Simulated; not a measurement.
# What a change does: band-structure calculation on AlCu3

System: AlCu3 (4 atoms in the cell).
Method of run 1: DFT PBE, scalar-relativistic, plane waves, PAW, no spin polarisation.

The structure derives from a Materials Project entry. Text and figures count atoms from 1; the logs count them from 0 in places.

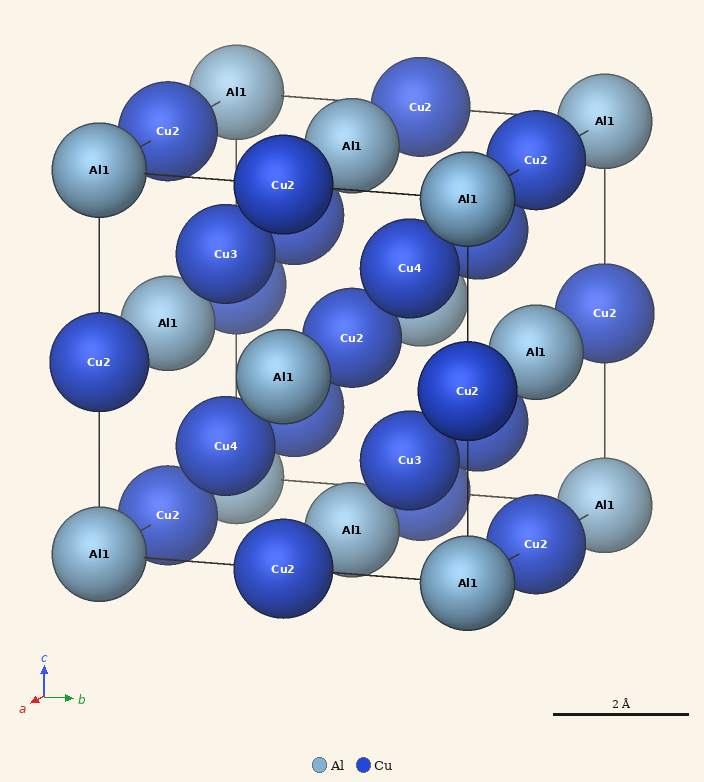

The structure (spheres-only view of the cell 4 times as large as that of the calculation, set on its symmetry axes, seen slightly off an axis; atoms are numbered from 1 in the order of the input).

Input file, run 1:
```yaml
crystal:
  lattice:
    - [0.0, 2.9271909377, 2.9271909377]
    - [2.9271909377, 0.0, 2.9271909377]
    - [2.9271909377, 2.9271909377, 0.0]
  atoms:
    - { symbol: Al, position: [0.0, 0.0, 0.0] }
    - { symbol: Cu, position: [0.5, 0.5, 0.5] }
    - { symbol: Cu, position: [0.25, 0.25, 0.25] }
    - { symbol: Cu, position: [0.75, 0.75, 0.75] }
basis:
  ecutwfc: 420
kpoints:
  mp_grid: { grid: [12, 12, 12] }
  band_path:
    path:
      - [[0.0, 0.0, 0.0], [0.5, 0.0, 0.5], [0.625, 0.25, 0.625]]
      - [[0.375, 0.375, 0.75], [0.0, 0.0, 0.0], [0.5, 0.5, 0.5], [0.5, 0.25, 0.75], [0.5, 0.0, 0.5]]
    npoints: 14
hamiltonian:
  xc: pbe
scf:
  occupations: { method: gaussian, width: 0.1 }
  n_extra_bands: 10
output:
  forces: true
  stress: true
  eigenvalues: true
  populations: true
  dos: { projected: true, de: 0.02, nscf_kmesh: { grid: [18, 18, 18] } }
  bader: true
  write_density: true
  write_potential: true
  elf: true
  volumetric_format: npy
```

Launched with:
```bash
dft run input.yaml --threads 1 --pin off --max-ram 2560MiB --backend cpu --events-out ev --progress --plain --runs-dir out
```

Hardware: 1 thread of Intel Xeon @ 2.70GHz, 189 GiB of memory available, shared host.

Output, shortened to warnings, some set-up lines, iterations and results (run 1):
```
Basis set: ecut = 420 eV, 941 PW (Γ), exchange–correlation on 60×60×60 points (8 copies of the dense FFT grid, shifted against one another)
Symmetry: 48 space group operations
k-points: 72 of 1728
Initial density: superposition of atomic densities (neutral atoms: chi_scale 0, normalization atom), corrected by the library's trained network
[...]
SCF iter   1: F=—  HF=-20413.706173 eV  |F-HF|=—  |Δ(HF+E_count)|=         —  Δρ=3.95e-3  dr2=6.13e-3  ethr=1.77e-3  ⟨swp⟩=5.5  Hψ=10496  notcnv=0  defer=35
SCF iter   2: F=—  HF=-20413.705459 eV  |F-HF|=—  |Δ(HF+E_count)|=   7.13e-4  Δρ=8.90e-4  dr2=5.25e-4  ethr=1.02e-5  ⟨swp⟩=2.0  Hψ=4560  notcnv=0  defer=53
SCF iter   3: F=—  HF=-20413.705393 eV  |F-HF|=—  |Δ(HF+E_count)|=   6.66e-5  Δρ=6.87e-4  dr2=3.17e-4  ethr=8.75e-7  ⟨swp⟩=2.0  Hψ=4519  notcnv=0  defer=53
SCF iter   4: F=—  HF=-20413.705349 eV  |F-HF|=—  |Δ(HF+E_count)|=   4.42e-5  Δρ=1.48e-4  dr2=1.26e-5  ethr=5.29e-7  ⟨swp⟩=2.2  Hψ=3287  notcnv=0  defer=53
SCF iter   5: F=—  HF=-20413.705352 eV  |F-HF|=—  |Δ(HF+E_count)|=   3.47e-6  Δρ=7.02e-5  dr2=1.75e-6  ethr=2.09e-8  ⟨swp⟩=2.1  Hψ=3936  notcnv=0  defer=53
SCF iter   6: F=—  HF=-20413.705352 eV  |F-HF|=—  |Δ(HF+E_count)|=   2.96e-7  Δρ=4.18e-5  dr2=6.59e-7  ethr=2.92e-9  ⟨swp⟩=2.5  Hψ=4333  notcnv=0  defer=53
SCF iter   7: F=-20413.705352 eV  HF=-20413.705352 eV  |F-HF|=4.16e-8  |Δ(HF+E_count)|=   3.10e-8  Δρ=8.24e-6  dr2=6.37e-8  ethr=1.67e-10  ⟨swp⟩=9.9  Hψ=19886  notcnv=0
SCF 1 converged in 7 iterations: F = -20413.705352 eV  dr2 = 6.37e-8
NSCF: frozen V_eff on 86 k-points
NSCF: frozen V_eff on 195 k-points
SCF converged after 7 iterations
Free energy (F): -20413.705352 eV
Harris-Foulkes:  -20413.705352 eV  (|F-HF|=4.16e-8)
Internal energy: -20413.700392 eV  (E = F + TS)
E sigma→0 (E₀):  -20413.702872 eV
Entropy (-TS):   -0.004960 eV (-1.240 meV/atom)
Fermi energy:    14.646746 eV
--- Per-component energies (eV) ---
  E_band       = -1191.526964
  E_kinetic    = 923.383573
  E_local      = -14088.858837  (includes V_loc(G=0)·N_el)
  E_nonlocal   = 1177.117752
  E_hartree    = 6265.072177
  E_xc         = -309.458482
  E_vxc        = -377.104066  (∫ρ·V_xc dr)
  E_paw        = -5454.296988  (= ΣΔE_a)
  E_vpaw       = -1356.201728  (= ΣTr[D̂ρ^β])
  E_aug_tail   = 0.000852  (compensation charges beyond the density's cutoff)
  E_ewald      = -8926.660439
  E_smearing   = -0.004960  (= −TS)
  E_closure    = -0.000000  (closes the sum)
  Σ components = -20413.705352   (vs F -20413.705352, Δ=0.00e0)
--- Forces (eV/Å), atoms counted from 1 ---
  atom   1  Al    -0.00000000     0.00000000    -0.00000000
  atom   2  Cu     0.00000000    -0.00000000     0.00000000
  atom   3  Cu    -0.00000000    -0.00000000    -0.00000000
  atom   4  Cu     0.00000000    -0.00000000    -0.00000000
  max |Σ_I F_I| component: 2.08e-17 eV/Å
--- Stress (GPa, compression-positive) ---
       -0.011330      -0.000000      -0.000000
       -0.000000      -0.011330       0.000000
       -0.000000       0.000000      -0.011330
  P = ⅓ Tr σ = -0.0113 GPa (-0.113 kbar)
--- Löwdin populations: 4 sites ---
  site symbol       q [e]
     0     Al      4.0809
     1     Cu     18.5423
     2     Cu     18.4777
     3     Cu     18.4777
  spilling = 0.007022 (of n_electrons = 60.000000)
--- Bader charges: 4 sites ---
  site symbol  charge [e]  shift [e]
     0     Al      1.4513     0.0003
     1     Cu     -0.1471     0.0001
     2     Cu     -0.6521     0.0002
     3     Cu     -0.6520     0.0002
  estimated error of the sums over rays = 1.1e-3 e
```

For run 2 the input was changed thus:
```diff
-  xc: pbe
+  xc: lda
```

Predict how the results change.

The total energies belong to different methods, so their difference says nothing on which is more stable or more accurate. The pressure goes from −0.01 to −11.12 GPa. The functional changes from PBE to LDA. Along LDA, PBEsol, PBE and RPBE the binding weakens and the preferred volume grows, so the same cell is under more pressure with the later ones. The SCF takes 8 iterations against 7. On the same kind of shared host run 2 took about 0.63 times as long.

Output, shortened to warnings, some set-up lines, iterations and results (run 2):
```
Basis set: ecut = 420 eV, 941 PW (Γ)
Symmetry: 48 space group operations
k-points: 72 of 1728
Initial density: superposition of atomic densities (neutral atoms: chi_scale 0, normalization atom), corrected by the library's trained network
[...]
SCF iter   1: F=—  HF=-20180.649758 eV  |F-HF|=—  |Δ(HF+E_count)|=         —  Δρ=1.43e-2  dr2=4.08e-2  ethr=1.77e-3  ⟨swp⟩=5.5  Hψ=10559  notcnv=0  defer=33
SCF iter   2: F=—  HF=-20180.637815 eV  |F-HF|=—  |Δ(HF+E_count)|=   1.19e-2  Δρ=2.51e-3  dr2=3.31e-3  ethr=6.81e-5  ⟨swp⟩=2.0  Hψ=5096  notcnv=0  defer=215
SCF iter   3: F=—  HF=-20180.637168 eV  |F-HF|=—  |Δ(HF+E_count)|=   6.47e-4  Δρ=2.09e-3  dr2=1.53e-3  ethr=5.51e-6  ⟨swp⟩=2.1  Hψ=3914  notcnv=0  defer=215
SCF iter   4: F=—  HF=-20180.636797 eV  |F-HF|=—  |Δ(HF+E_count)|=   3.71e-4  Δρ=3.82e-4  dr2=8.52e-5  ethr=2.54e-6  ⟨swp⟩=1.5  Hψ=2837  notcnv=0  defer=215
SCF iter   5: F=—  HF=-20180.636790 eV  |F-HF|=—  |Δ(HF+E_count)|=   7.23e-6  Δρ=3.03e-4  dr2=3.43e-5  ethr=1.42e-7  ⟨swp⟩=2.0  Hψ=3850  notcnv=0  defer=215
SCF iter   6: F=—  HF=-20180.636782 eV  |F-HF|=—  |Δ(HF+E_count)|=   8.31e-6  Δρ=5.22e-5  dr2=7.99e-7  ethr=5.71e-8  ⟨swp⟩=2.0  Hψ=3772  notcnv=0  defer=215
SCF iter   7: F=—  HF=-20180.636783 eV  |F-HF|=—  |Δ(HF+E_count)|=   1.01e-6  Δρ=2.05e-5  dr2=2.34e-7  ethr=1.67e-10  ⟨swp⟩=11.5  Hψ=22166  notcnv=0
SCF iter   8: F=-20180.636782 eV  HF=-20180.636782 eV  |F-HF|=3.56e-8  |Δ(HF+E_count)|=   9.87e-8  Δρ=5.80e-6  dr2=2.57e-8  ethr=1.67e-10  ⟨swp⟩=7.0  Hψ=14657  notcnv=0
SCF 1 converged in 8 iterations: F = -20180.636782 eV  dr2 = 2.57e-8
NSCF: frozen V_eff on 86 k-points
NSCF: frozen V_eff on 195 k-points
SCF converged after 8 iterations
Free energy (F): -20180.636782 eV
Harris-Foulkes:  -20180.636782 eV  (|F-HF|=3.56e-8)
Internal energy: -20180.631909 eV  (E = F + TS)
E sigma→0 (E₀):  -20180.634346 eV
Entropy (-TS):   -0.004874 eV (-1.218 meV/atom)
Fermi energy:    14.272414 eV
--- Per-component energies (eV) ---
  E_band       = -1203.438010
  E_kinetic    = 925.142295
  E_local      = -14100.287367  (includes V_loc(G=0)·N_el)
  E_nonlocal   = 1191.253088
  E_hartree    = 6258.025722
  E_xc         = -307.612696
  E_vxc        = -377.279133  (∫ρ·V_xc dr)
  E_paw        = -5221.897849  (= ΣΔE_a)
  E_vpaw       = -1358.320330  (= ΣTr[D̂ρ^β])
  E_aug_tail   = 0.000642  (compensation charges beyond the density's cutoff)
  E_ewald      = -8926.660439
  E_core_change = 1.404697  (= ΣΔE_core)
  E_smearing   = -0.004874  (= −TS)
  E_closure    = 0.000000  (closes the sum)
  Σ components = -20180.636782   (vs F -20180.636782, Δ=0.00e0)
--- Forces (eV/Å), atoms counted from 1 ---
  atom   1  Al    -0.00000000     0.00000000    -0.00000000
  atom   2  Cu     0.00000000    -0.00000000     0.00000000
  atom   3  Cu    -0.00000000     0.00000000     0.00000000
  atom   4  Cu     0.00000000    -0.00000000    -0.00000000
  max |Σ_I F_I| component: 1.39e-17 eV/Å
--- Stress (GPa, compression-positive) ---
      -11.119828      -0.000000      -0.000000
       -0.000000     -11.119828       0.000000
        0.000000       0.000000     -11.119828
  P = ⅓ Tr σ = -11.1198 GPa (-111.198 kbar)
--- Löwdin populations: 4 sites ---
  site symbol       q [e]
     0     Al      4.0515
     1     Cu     18.5531
     2     Cu     18.4896
     3     Cu     18.4896
  spilling = 0.006937 (of n_electrons = 60.000000)
--- Bader charges: 4 sites ---
  site symbol  charge [e]  shift [e]
     0     Al      1.4050     0.0005
     1     Cu     -0.1646     0.0001
     2     Cu     -0.6202     0.0003
     3     Cu     -0.6202     0.0003
  estimated error of the sums over rays = 1.1e-3 e
```

The two runs side by side:

| quantity | run 1 | run 2 |
| --- | --- | --- |
| outcome | converged | converged |
| free energy per atom (eV) | −5103.4263 | −5045.1592 |
| energy per atom, smearing taken to zero (eV) | −5103.4257 | −5045.1586 |
| gap on the mesh (eV) | 0.00 | 0.00 |
| pressure (GPa) | −0.01 | −11.12 |
| largest force (eV/Å) | 0.000 | 0.000 |
| SCF iterations | 7 | 8 |
| irreducible k-points | 72 | 72 |
| plane waves at Γ | 941 | 941 |
| wall time (shared host) | 1.7 min | 65 s |

For run 2: The cell is under a tension of 11.1 GPa at this level, so it is not at its volume of zero pressure.
